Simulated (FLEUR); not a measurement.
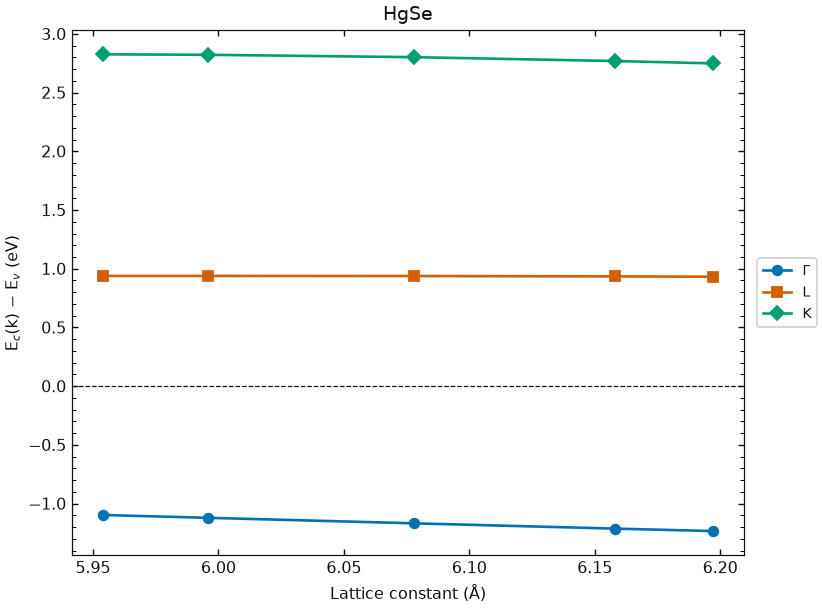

Lowest conduction level at each named k point, counted from the valence-band top at Γ. A negative value at Γ means that the s-like level, then filled, lies under the p-like triplet: the bands are inverted and there is no gap.

System: zincblende HgSe, space group F-43m, 2 atoms in the primitive cell. The cell is scaled uniformly. Method: LDA (Moruzzi-Janak-Williams), all-electron, no spin polarisation, no spin-orbit coupling, 8×8×8 k mesh, Fermi-Dirac smearing of 0.05 eV (FLEUR MaX-R8.1 (later development tree)).

Question: How does each level move from a = 5.954 Å to a = 6.197 Å?

Answer: Γ falls by 0.13 eV, L stays within 0.01 eV and K falls by 0.08 eV.

Question: Which of these conduction levels is lowest, and does that change?

Answer: The lowest is the one at Γ, over the whole range.

Question: What are the deformation potentials dE/d ln V?

Answer: Straight lines against ln V have slopes of −1.1 eV at Γ, −0.1 eV at L and −0.6 eV at K.

The values:
| cell | Γ (eV) | L (eV) | K (eV) |
| --- | --- | --- | --- |
| a = 5.954 Å | −1.10 | 0.94 | 2.83 |
| a = 5.996 Å | −1.12 | 0.94 | 2.82 |
| a = 6.078 Å | −1.17 | 0.94 | 2.80 |
| a = 6.158 Å | −1.21 | 0.94 | 2.77 |
| a = 6.197 Å | −1.23 | 0.93 | 2.75 |

Spin-orbit coupling is left out, which matters for Hg and Se. X is left out: the lowest level there has a kink along the series, as when two levels cross.

Timing: 5 timed runs behind this (inputs of 2 atoms) took 95 s to 2.2 min of wall time each (median 1.9 min), on one thread of Arm Neoverse V1. Launch command: `inpgen -f crystal.txt -profile fastHighL; fleur_MPI`. The hosts were shared, so the times are rough.
